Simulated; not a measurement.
System: CsAu, space group Pm-3m (No. 221).

Structure:
```
CELL_PARAMETERS angstrom
4.25800 0.00000 0.00000
0.00000 4.25800 0.00000
0.00000 0.00000 4.25800
ATOMIC_POSITIONS crystal
Cs 0.50000 0.50000 0.50000
Au 0.00000 0.00000 0.00000
```

One of the inputs:
```
crystal:
  lattice:
    - [4.258, 0.0, 0.0]
    - [0.0, 4.258, 0.0]
    - [0.0, 0.0, 4.258]
  atoms:
    - { symbol: Cs, position: [0.5, 0.5, 0.5] }
    - { symbol: Au, position: [0.0, 0.0, 0.0] }
kpoints:
  mp_grid: { grid: [10, 10, 10] }
  band_path:
    path:
      - [0.0, 0.0, 0.0]
      - [0.0, 0.5, 0.0]
      - [0.5, 0.5, 0.0]
      - [0.0, 0.0, 0.0]
      - [0.5, 0.5, 0.5]
      - [0.0, 0.5, 0.0]
      - [0.5, 0.5, 0.5]
      - [0.5, 0.5, 0.0]
    npoints: 8
scf:
  occupations: { method: fermi_dirac, width: 0.05 }
hamiltonian:
  xc: pbe
  pseudopotentials: { kind: paw }
output:
  forces: true
  stress: true
  eigenvalues: true
  efg: { contact_densities: true }
  populations: true
  bader: true
  dos: { projected: true, de: 0.2, e_range: [-14, 8] }
```

How it was computed, with an electronic-structure code: periodic Kohn-Sham DFT of a crystal at fixed atoms, scaled to the stated factor times the given cell; pressure positive in compression. Level: PBE, no spin-orbit coupling.

| setting | value |
| --- | --- |
| method | frozen-core PAW |
| relativity | scalar |
| k mesh | 10×10×10 |
| occupations | Fermi–Dirac |
| smearing width | 0.05 eV |
| wave cutoff | 420 eV |
| PAW set | soft_2 |

V(given) is 38.60 Å³/atom.

What does the calculation give for the pressure against V/V(given)? The V/V(given) takes the values 0.941, 0.970, 1.000, 1.030, 1.060.

The pressure falls from 2.030 GPa at V/V(given) 0.941 to 0.226 GPa at 1.060.

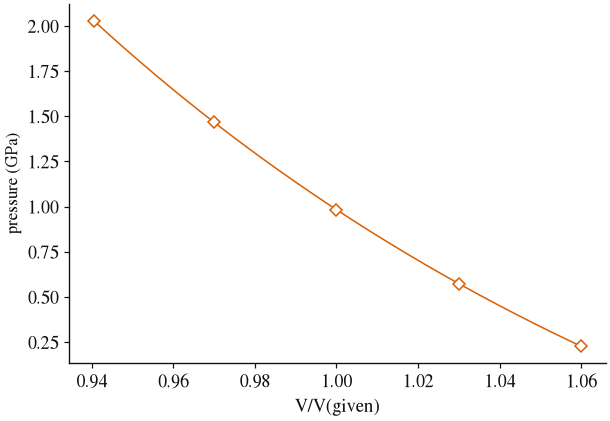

Keep in mind: no spin-orbit coupling on heavy atoms; the volumes run don't bracket the minimum of the energy, so any equilibrium value is extrapolated.

Time and hardware: 5 timed runs behind this (inputs of 2 atoms) took 6.4 to 17 s of wall time each (median 6.5 s), on one thread (processor not recorded). The program was a development build.
